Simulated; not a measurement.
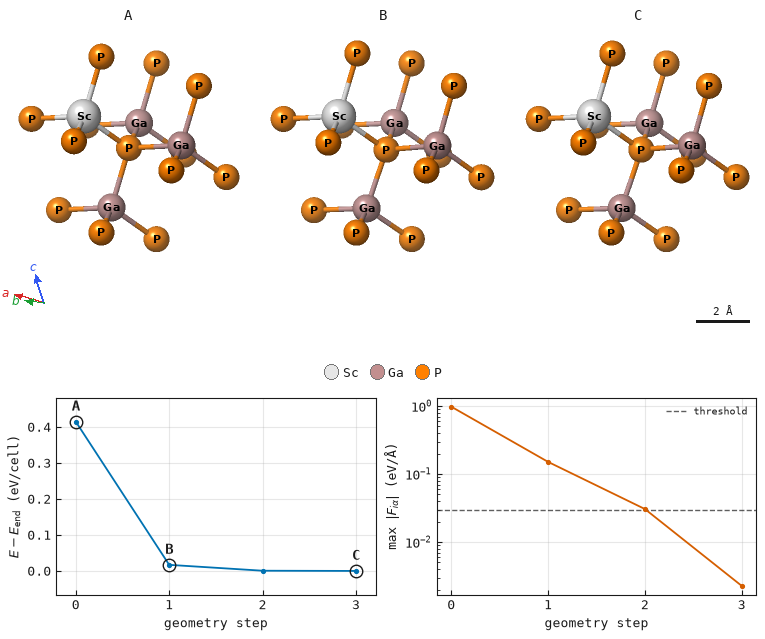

Frames of a relaxation of a defect cell of composition ScGa₂₆P₂₇, marked on the history of the run. A ball-and-stick model of the atoms within 4.2 Å of the atom that moves most (axes of the cell of the calculation), seen from a free direction.

Theory: DFT PBE, scalar-relativistic, plane waves, PAW. (plane-wave cutoff 420 eV; k-point mesh 2 × 2 × 2; occupations gaussian; smearing width 0.02 eV; no spin polarisation; atoms relaxed in a fixed cell; force threshold 0.03 eV/Å; at most 40 steps)

Q: Describe the path.

A: The energy falls by 0.415 eV per cell of the calculation in 3 geometry steps. Largest force component: 0.98 eV/Å at the start, 0.0023 eV/Å at the end. The largest moves, 0.13 Å, are those of P atoms. By element the largest moves are P 0.13 Å, Ga 0.03 Å. Sc stays in place. The lattice vectors keep their values. Among the contacts that change: P–Sc 2.384 → 2.509 Å, Ga–P 2.384 → 2.365 Å. Among the angles between lasting bonds that change: P–Ga–P 109.5° → 106.6°, Sc–P–Ga 109.5° → 107.0°, Ga–P–Ga 109.5° → 111.9°. From step 0 to 1: P atoms move most (0.13 Å), energy −0.398 eV per cell of the calculation. From step 1 to 3: energy −16.9 meV per cell of the calculation.

The PBE relaxation behind this (54 atoms in its input) took 68 s on 8 threads of Arm Neoverse V1, with a peak memory of 4.9 GiB. Launch command: `dft run input.yaml --threads 8 --pin off --max-ram 16384MiB --backend cpu --events-out ev --progress --plain --runs-dir out`. The host was shared, and the program was a development build.
